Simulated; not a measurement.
```yaml
crystal:
  lattice:
    - [6.65089, 0.00000, 0.00000]
    - [0.00000, 6.65089, 0.00000]
    - [0.00000, 0.00000, 3.84477]
  atoms:
    - { symbol: Si, position: [0.17880, 0.17880, 0.00000] }
    - { symbol: Si, position: [0.67880, 0.67880, 0.50000] }
    - { symbol: Si, position: [0.32120, 0.32120, 0.50000] }
    - { symbol: Si, position: [0.82120, 0.82120, 0.00000] }
    - { symbol: Si, position: [0.82120, 0.17880, 0.00000] }
    - { symbol: Si, position: [0.32120, 0.67880, 0.50000] }
    - { symbol: Si, position: [0.17880, 0.82120, 0.00000] }
    - { symbol: Si, position: [0.67880, 0.32120, 0.50000] }
```

Space group I4/mmm; a cell that goes back to a database of computed crystals (as listed there, or changed since), not necessarily the ambient phase.

These are results of DFT LDA, scalar-relativistic, plane waves, PAW, not measurements.

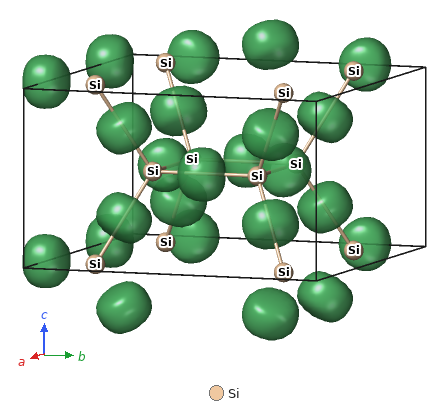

Si. Isosurface of the electron localisation function at 0.85 (green), seen slightly off an axis. Only the valence region is drawn (cores and ρ < 0.01 e/Å³ removed). Sticks mark near contacts.

Describe the localisation domains.

Answer. The ELF exceeds this value in 16 regions between bonded Si–Si atoms (shared pairs), counted in one cell of 8 atoms. Regions shared between cells count once. Profiles from the grid: Si–Si (2.34 Å): the ELF peaks at about 0.95 between the atoms; a shared electron pair.

Timing: a run of the LDA single point behind this (4 atoms in its input) took 30 s (wall time) on one thread of Intel Xeon at 2.5 GHz (Skylake/Cascade Lake), with a peak memory of 0.44 GiB. The command was `dft run input.yaml --threads 1 --pin off --max-ram 2560MiB --backend cpu --events-out ev --progress --plain --runs-dir out`. The host was shared with other jobs. The program was a development build.
